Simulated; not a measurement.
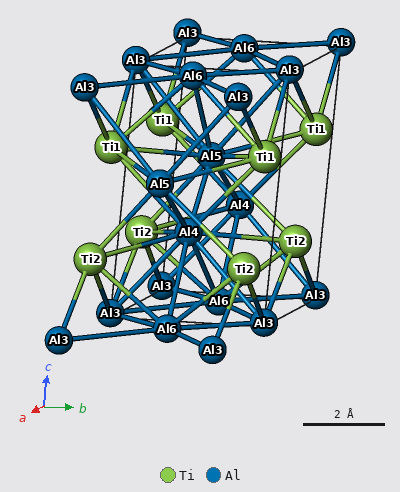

**Figure 1.** The structure of run 1 (ball-and-stick view of the cell of the calculation, set on other vectors, repeated 2 × 1 × 1, seen slightly off an axis; atoms are numbered from 1 in the order of the input). An atom can appear more than once, as a periodic image.

# Mending a geometry relaxation on TiAl2

System: TiAl2 (P1, 6 atoms in the cell).
Method of run 1: DFT PBEsol, scalar-relativistic, plane waves, PAW, no spin polarisation.

The structure derives from an entry of the Crystallography Open Database. The run did not end well. Text and figures count atoms from 1; the logs count them from 0 in places.

### Input file, run 1
```yaml
crystal:
  lattice:
    - [1.97955, -6.0472, 0.0]
    - [1.97955, 6.0472, 0.0]
    - [0.0, 0.0, 4.0315]
  atoms:
    - { symbol: Ti, position: [0.6402220074, 0.3504307192, -0.0046125861] }
    - { symbol: Ti, position: [0.4000301168, 0.7078087143, -0.055613894] }
    - { symbol: Al, position: [-0.0013734884, 0.0171322485, -0.0036138203] }
    - { symbol: Al, position: [0.7532650919, 0.121112459, 0.5109833159] }
    - { symbol: Al, position: [0.2100219324, 0.8488041382, 0.4984910581] }
    - { symbol: Al, position: [0.445320523, 0.4707708193, 0.4756947096] }
basis:
  ecutwfc: 420
kpoints:
  mp_grid: { grid: [6, 6, 6] }
hamiltonian:
  xc: pbesol
scf:
  occupations: { method: gaussian, width: 0.1 }
output:
  forces: true
  stress: true
  eigenvalues: true
relax:
  adjacent_minimum: "off"
  f_tol: 0.005
  max_steps: 1
  cell: { stress_tol: 0.05 }
```

Command:
```bash
dft run input.yaml --threads 1 --pin off --max-ram 2560MiB --backend cpu --events-out ev --progress --plain --runs-dir out
```

Hardware: 1 thread of Intel Xeon (Granite Rapids), 32 GiB of memory available, shared host.

### Output, shortened to warnings, some set-up lines, iterations and results (run 1)
```
Error: variable-cell relaxation did not converge after 1 steps: max|allowed force component| = 4.00e0 eV/Å (threshold 5.0e-3), largest principal stress residual = 9.09e0 GPa on the free part of the cell (threshold 5.0e-2). Raise `relax.max_steps` over both its present limit and 1, loosen the thresholds, or start from a cell closer to the target (`relax.cell.p_target` or …
Basis set: ecut = 420 eV, 1899 PW (Γ), exchange–correlation on 90×90×54 points (8 copies of the dense FFT grid, shifted against one another)
Symmetry: 1 space group operations
k-points: 112 of 216 (time reversal used)
Initial density: superposition of atomic densities (neutral atoms: chi_scale 0, normalization atom), corrected by the library's trained network
[...]
SCF iter   1: F=—  HF=-7047.050352 eV  |F-HF|=—  |Δ(HF+E_count)|=         —  Δρ=4.61e-3  dr2=1.45e-2  ethr=1.77e-3  ⟨swp⟩=6.0  Hψ=13692  notcnv=0
SCF iter   2: F=—  HF=-7047.047231 eV  |F-HF|=—  |Δ(HF+E_count)|=   3.12e-3  Δρ=2.10e-3  dr2=3.58e-3  ethr=4.03e-5  ⟨swp⟩=2.1  Hψ=5016  notcnv=0  defer=7
SCF iter   3: F=—  HF=-7047.046541 eV  |F-HF|=—  |Δ(HF+E_count)|=   6.91e-4  Δρ=5.32e-4  dr2=3.61e-4  ethr=9.95e-6  ⟨swp⟩=2.4  Hψ=4173  notcnv=0  defer=7
SCF iter   4: F=—  HF=-7047.046467 eV  |F-HF|=—  |Δ(HF+E_count)|=   7.36e-5  Δρ=6.26e-5  dr2=4.92e-6  ethr=1.00e-6  ⟨swp⟩=2.0  Hψ=3549  notcnv=0  defer=7
SCF iter   5: F=—  HF=-7047.046462 eV  |F-HF|=—  |Δ(HF+E_count)|=   5.30e-6  Δρ=1.84e-5  dr2=2.69e-7  ethr=1.37e-8  ⟨swp⟩=2.0  Hψ=3689  notcnv=0  defer=7
SCF iter   6: F=—  HF=-7047.046464 eV  |F-HF|=—  |Δ(HF+E_count)|=   2.14e-6  Δρ=3.71e-6  dr2=1.40e-8  ethr=7.47e-10  ⟨swp⟩=2.8  Hψ=4554  notcnv=0  defer=7
SCF iter   7: F=—  HF=-7047.046464 eV  |F-HF|=—  |Δ(HF+E_count)|=   3.20e-9  Δρ=8.93e-7  dr2=6.84e-10  ethr=3.89e-11  ⟨swp⟩=2.2  Hψ=4191  notcnv=0  defer=7
SCF iter   8: F=-7047.046464 eV  HF=-7047.046464 eV  |F-HF|=4.00e-11  |Δ(HF+E_count)|=  2.00e-10  Δρ=2.31e-7  dr2=5.50e-11  ethr=1.00e-12  ⟨swp⟩=7.8  Hψ=11274  notcnv=0
SCF 1 converged in 8 iterations: F = -7047.046464 eV  dr2 = 5.50e-11
relax step   1: F+E_penalty+E_count = -7047.04646379 eV  Δ(F+E_penalty+E_count) = +0.000e0 eV  max|allowed force component| = 3.999e0 eV/Å  Δτ_max = 0.0000 Å  P = +3.071 GPa  …
Step failed. What follows is not a result of the run: it is the report of the last solve that finished, which converged after 8 SCF iterations.
Free energy (F): -7047.046464 eV
Harris-Foulkes:  -7047.046464 eV  (|F-HF|=4.00e-11)
Internal energy: -7047.029627 eV  (E = F + TS)
E sigma→0 (E₀):  -7047.038046 eV
Entropy (-TS):   -0.016837 eV (-2.806 meV/atom)
Fermi energy:    9.915268 eV
--- Per-component energies (eV) ---
  E_band       = -327.305612
  E_kinetic    = 642.560434
  E_local      = -2359.683394  (includes V_loc(G=0)·N_el)
  E_nonlocal   = 64.231208
  E_hartree    = 1023.371305
  E_xc         = -353.316459
  E_vxc        = -362.540730  (∫ρ·V_xc dr)
  E_paw        = -3866.518565  (= ΣΔE_a)
  E_vpaw       = -358.615917  (= ΣTr[D̂ρ^β])
  E_aug_tail   = 0.000222  (compensation charges beyond the density's cutoff)
  E_ewald      = -2198.029704
  E_core_change = 0.355325  (= ΣΔE_core)
  E_smearing   = -0.016837  (= −TS)
  E_closure    = 0.000000  (closes the sum)
  Σ components = -7047.046464   (vs F -7047.046464, Δ=0.00e0)
--- Forces (eV/Å), atoms counted from 1 ---
  atom   1  Ti     0.52948780    -0.34919644    -0.44094187
  atom   2  Ti    -3.29489513     0.76685763     3.11144457
  atom   3  Al     0.02411212    -0.59668164    -0.41170560
  atom   4  Al     3.99876450    -1.12146573    -1.86490110
  atom   5  Al    -2.11847502     2.05566504    -0.46741713
  atom   6  Al     0.86100554    -0.75517907     0.07352355
  max |Σ_I F_I| component: 2.41e-6 eV/Å
--- Stress (GPa, compression-positive) ---
        4.229178      -4.914254      -2.895157
       -4.914254       3.030207      -0.489880
       -2.895157      -0.489880       1.952631
  P = ⅓ Tr σ = 3.0707 GPa (30.707 kbar)
End of that report.
Error: variable-cell relaxation did not converge after 1 steps: max|allowed force component| = 4.00e0 eV/Å (threshold 5.0e-3), largest principal stress residual = 9.09e0 GPa on the free part of the cell (threshold 5.0e-2). Raise `relax.max_steps` over both its present limit and 1, loosen the …
```

**What should be changed in this input?**

The run did not converge: “variable-cell relaxation did not converge after 1 steps: max|allowed force component| = 4.00e0 eV/Å (threshold 5.0e-3), largest principal stress residual = 9.09e0 GPa on the free part of the cell (threshold 5.0e-2). Raise `relax.max_steps` over both its present limit and 1, loosen the thresholds, or start from a cell closer to the target (`relax.cell.p_target` or `relax.cell.sigma_target`) …” Its last values aren't those of a finished run.

A run of the same system that converges differs from this input as follows (lines with − go, lines with + come):
```diff
-  max_steps: 1
+  max_steps: 100
```

### Output, shortened to warnings, some set-up lines, iterations and results (run 2)
```
Basis set: ecut = 420 eV, 1899 PW (Γ), exchange–correlation on 90×90×54 points (8 copies of the dense FFT grid, shifted against one another)
Symmetry: 1 space group operations
k-points: 112 of 216 (time reversal used)
Initial density: superposition of atomic densities (neutral atoms: chi_scale 0, normalization atom), corrected by the library's trained network
[...]
SCF iter   1: F=—  HF=-7047.050352 eV  |F-HF|=—  |Δ(HF+E_count)|=         —  Δρ=4.61e-3  dr2=1.45e-2  ethr=1.77e-3  ⟨swp⟩=6.0  Hψ=13692  notcnv=0
SCF iter   2: F=—  HF=-7047.047231 eV  |F-HF|=—  |Δ(HF+E_count)|=   3.12e-3  Δρ=2.10e-3  dr2=3.58e-3  ethr=4.03e-5  ⟨swp⟩=2.1  Hψ=5016  notcnv=0  defer=7
SCF iter   3: F=—  HF=-7047.046541 eV  |F-HF|=—  |Δ(HF+E_count)|=   6.91e-4  Δρ=5.32e-4  dr2=3.61e-4  ethr=9.95e-6  ⟨swp⟩=2.4  Hψ=4173  notcnv=0  defer=7
SCF iter   4: F=—  HF=-7047.046467 eV  |F-HF|=—  |Δ(HF+E_count)|=   7.36e-5  Δρ=6.26e-5  dr2=4.92e-6  ethr=1.00e-6  ⟨swp⟩=2.0  Hψ=3549  notcnv=0  defer=7
SCF iter   5: F=—  HF=-7047.046464 eV  |F-HF|=—  |Δ(HF+E_count)|=   3.11e-6  Δρ=1.84e-5  dr2=2.69e-7  ethr=1.37e-8  ⟨swp⟩=2.0  Hψ=3689  notcnv=0  defer=7
[... 41 lines ...]
SCF iter   6: F=-7048.591710 eV  HF=-7048.591710 eV  |F-HF|=9.09e-13  |Δ(HF+E_count)|=  9.09e-13  Δρ=1.04e-8  dr2=9.82e-14  ethr=1.00e-12  ⟨swp⟩=1.0  Hψ=2688  notcnv=0
SCF iter   7: F=-7048.591710 eV  HF=-7048.591710 eV  |F-HF|=2.73e-12  |Δ(HF+E_count)|=  2.73e-12  Δρ=2.36e-9  dr2=5.31e-15  ethr=1.00e-12  ⟨swp⟩=1.0  Hψ=2688  notcnv=0
SCF iter   8: F=-7048.591710 eV  HF=-7048.591710 eV  |F-HF|=0.00e0  |Δ(HF+E_count)|=  9.09e-13  Δρ=9.37e-10  dr2=9.78e-16  ethr=1.00e-12  ⟨swp⟩=1.0  Hψ=5824  notcnv=0
SCF 6 converged in 8 iterations: F = -7048.591710 eV  dr2 = 9.78e-16
relax step   6: F+E_penalty+E_count = -7048.59170966 eV  Δ(F+E_penalty+E_count) = +7.302e-4 eV  max|allowed force component| = 4.705e-3 eV/Å  Δτ_max = 0.0000 Å  P = -0.012 …
basis re-selected at this cell: Δ(F+E_penalty+E_count) = +7.302e-4 eV, ΔP = -0.013 GPa vs the last step (what re-selecting the basis moved, of the pressure what is left beyond the Pulay correction that the steps carried, after the strain that the cell walked since its last selection, with what the …
SCF converged after 8 iterations
Free energy (F): -7048.591710 eV
Harris-Foulkes:  -7048.591710 eV  (|F-HF|=0.00e0)
Internal energy: -7048.575443 eV  (E = F + TS)
E sigma→0 (E₀):  -7048.583576 eV
Entropy (-TS):   -0.016267 eV (-2.711 meV/atom)
Fermi energy:    10.478148 eV
--- Per-component energies (eV) ---
  E_band       = -311.108347
  E_kinetic    = 642.578464
  E_local      = -2324.511479  (includes V_loc(G=0)·N_el)
  E_nonlocal   = 62.604000
  E_hartree    = 1014.733432
  E_xc         = -353.903978
  E_vxc        = -363.385399  (∫ρ·V_xc dr)
  E_paw        = -3865.912232  (= ΣΔE_a)
  E_vpaw       = -357.861021  (= ΣTr[D̂ρ^β])
  E_aug_tail   = 0.000224  (compensation charges beyond the density's cutoff)
  E_ewald      = -2224.519198
  E_core_change = 0.355325  (= ΣΔE_core)
  E_smearing   = -0.016267  (= −TS)
  E_closure    = -0.000000  (closes the sum)
  Σ components = -7048.591710   (vs F -7048.591710, Δ=0.00e0)
--- Forces (eV/Å), atoms counted from 1 ---
  atom   1  Ti    -0.00010880    -0.00470542     0.00021065
  atom   2  Ti     0.00010649     0.00469994    -0.00021208
  atom   3  Al    -0.00000979    -0.00000226    -0.00000878
  atom   4  Al     0.00000936     0.00238619    -0.00011450
  atom   5  Al    -0.00002319    -0.00236276     0.00011022
  atom   6  Al     0.00002593    -0.00001577     0.00001121
  max |Σ_I F_I| component: 3.29e-6 eV/Å
--- Stress (GPa, compression-positive) ---
        0.002719      -0.001280      -0.000930
       -0.001280      -0.010084      -0.001132
       -0.000930      -0.001132      -0.029509
  P = ⅓ Tr σ = -0.0123 GPa (-0.123 kbar)
--- Relaxed structure (5 steps of the walk, 5 accepted, 1 SCFs on fresh bases) ---
  F+E_penalty+E_count = -7048.59170966 eV   max|allowed force component| = 4.705e-3 eV/Å   (the final SCF, on the basis selected at the relaxed cell)
  cell:  # Å, volume = 93.4028 Å³
    - [1.9485350698284907, -6.026332701821754, -2.3365846851769032e-5]
    - [1.9486293030957778, 6.026363549067464, 4.1236988884299414e-5]
[...]
```

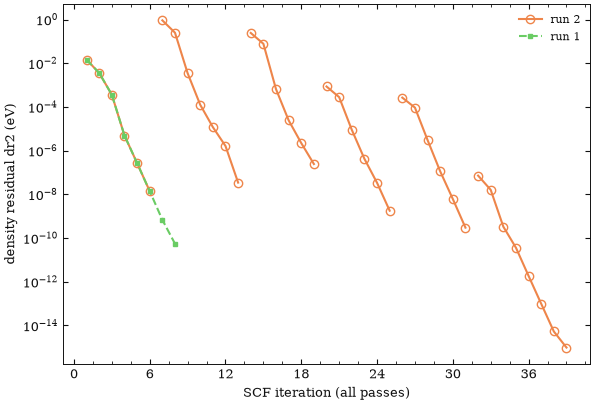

**Figure 2.** Convergence of the two runs: density residual dr2 against the SCF iteration. A break in a curve parts two SCF passes. Run 2 takes 39 iterations in all, and run 1 stops after 8.

### The two runs side by side

```tsv
quantity	run 1	run 2
outcome	not converged	converged
free energy per atom (eV)	–	−1174.7653
gap on the mesh (eV)	–	0.00
pressure (GPa)	–	−0.01
volume per atom (Å³)	–	15.57
largest force (eV/Å)	–	0.005
SCF iterations	–	39
irreducible k-points	–	112
wall time (shared host)	16 s	78 s
```
